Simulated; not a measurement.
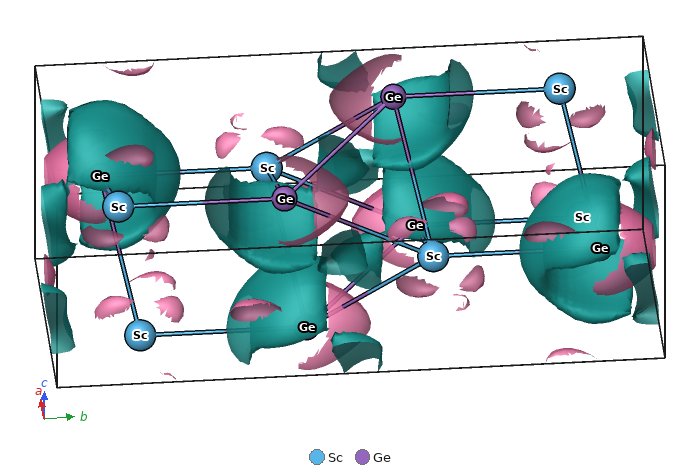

The picture shows: ScGe. Density of the crystal less the sum of free-atom densities: teal surfaces at +0.03 and pink ones at −0.03 e/Å³, in the conventional cell seen at an oblique angle (the regions close to the nuclei are left out). Cores are masked to 1.0 Å (Sc) and 0.8 Å (Ge).

Space group Cmcm. The cell comes from a database of computed structures, not from a measurement.

Theory: DFT PBE, scalar-relativistic, plane waves, PAW.

In a PAW calculation such maps are meaningful between the atoms, not at the nuclei.

**Where does charge go when the atoms form this crystal?**

Ge–Ge (2.61 Å): Δρ is +0.04 e/Å³ at the midpoint.
Ge–Sc (2.76 Å): Δρ is +0.03 e/Å³ at the midpoint.
Sc–Sc (3.35 Å): Δρ is −0.014 e/Å³ at the midpoint.
Over the whole cell, outside the masked cores, the largest gain, 0.04 e/Å³, lies 1.3 Å from a germanium nucleus, and the largest loss, 0.06 e/Å³, lies 0.9 Å from a germanium nucleus.
The rearranged charge, half the integral of |Δρ|, is about 0.16 e an atom.
Bader charges: Sc +1.37 and Ge −1.37 e. Among metals such charges hang on how the charge between the atoms is shared out.

**Metal or insulator at this level?**

It is metallic at this level of theory.

Run time: 38 s on 1 thread of Intel(R) Xeon(R) 6975P-C (Granite Rapids) (shared host), peak memory 0.61 GiB.
